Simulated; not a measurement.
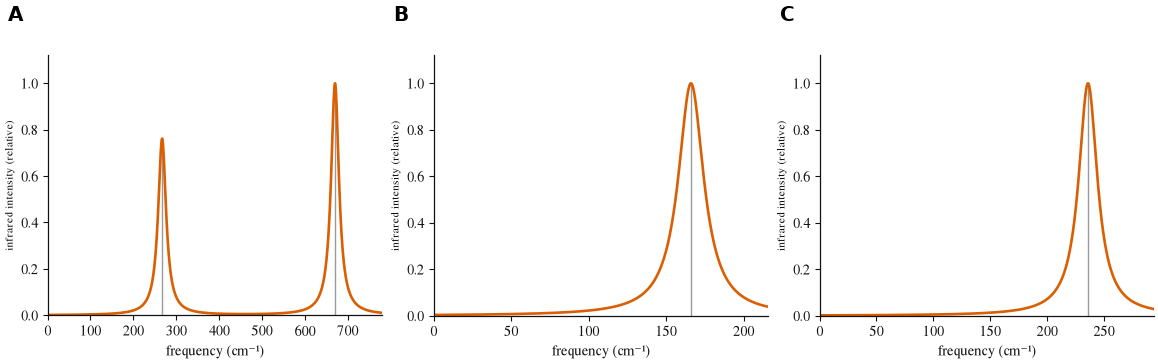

Each panel shows the infrared spectrum of the zone-centre phonons for one of these solids: AlN, P6_3/mmc (No. 194), 9.8 Å³/atom; HfO₂, Fm-3m (No. 225), 10.7 Å³/atom; K₂S, Fm-3m (No. 225), 32.8 Å³/atom.

How it was computed, with an electronic-structure code: perturbation theory at the zone centre of a relaxed insulator, optical modes (intensities summed over a level), dielectric tensors and Born charges, a negative frequency is imaginary, spin-unpolarised plane waves. Level: PBEsol.

> Match the panels to the solids.

A is AlN (strongest line at 670.4, highest clear line at 670.4 cm⁻¹); B is K₂S (strongest line at 166.1, highest clear line at 166.1 cm⁻¹); C is HfO₂ (strongest line at 236.0, highest clear line at 236.0 cm⁻¹).

Time and hardware: 3 timed runs behind this (PBEsol phonon) took 37 to 65 s of wall time each, on 2 threads of Arm Neoverse N1. The hosts were shared, and the program was a development build.
